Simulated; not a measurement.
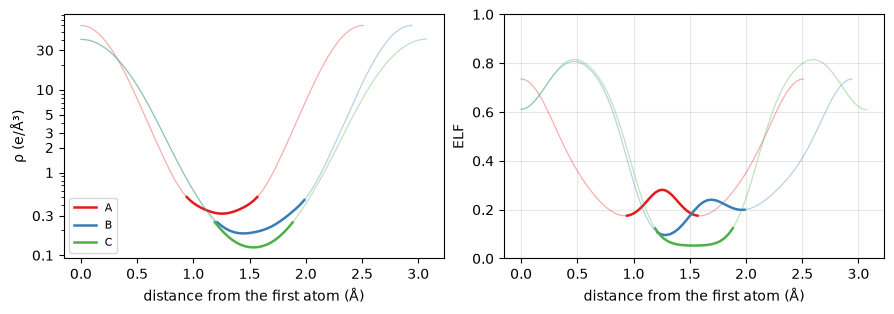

Figure 1: YbNi$_{2}$. Valence electron density and electron localisation function along straight lines between neighbouring atoms. Thin, pale parts lie inside the atomic spheres.

Space group Fd-3m; computed pressure about 5 GPa in this cell; no Hubbard U on the f states and no spin–orbit coupling; the program warned that a starting moment wasn't kept; spin-polarised.

Method: Kohn-Sham DFT of a periodic cell, revPBE, built-in PAW.

Core electrons are frozen (PAW), and the valence fields are smoothed inside the atomic spheres.

Which curve belongs to which contact (Ni–Ni, Yb–Ni and Yb–Yb)? The first atom named is at distance zero.

Curve A: Ni–Ni (2.51 Å): ρ is about 0.32 e/Å³ halfway; the ELF is about 0.30 at the midpoint: no shared electron pair shows on this line. Curve B: Yb–Ni (2.94 Å): ρ at the midpoint is about 0.18 e/Å³; the ELF is about 0.15 at the midpoint: no shared electron pair shows on this line. Curve C: Yb–Yb (3.07 Å): ρ is about 0.12 e/Å³ halfway; the ELF is about 0.05 at the midpoint (no localised pair shows between them).

Timing: the revPBE band structure behind this (6 atoms in its input) took 3 min (wall time) on 2 threads of Intel Xeon at 2.5 GHz (Skylake/Cascade Lake), with a peak memory of 1 GiB. Command: `dft run input.yaml --threads 2 --pin off --max-ram 5632MiB --backend cpu --events-out ev --progress --plain --runs-dir out`. The host was shared, and the program was a development build.
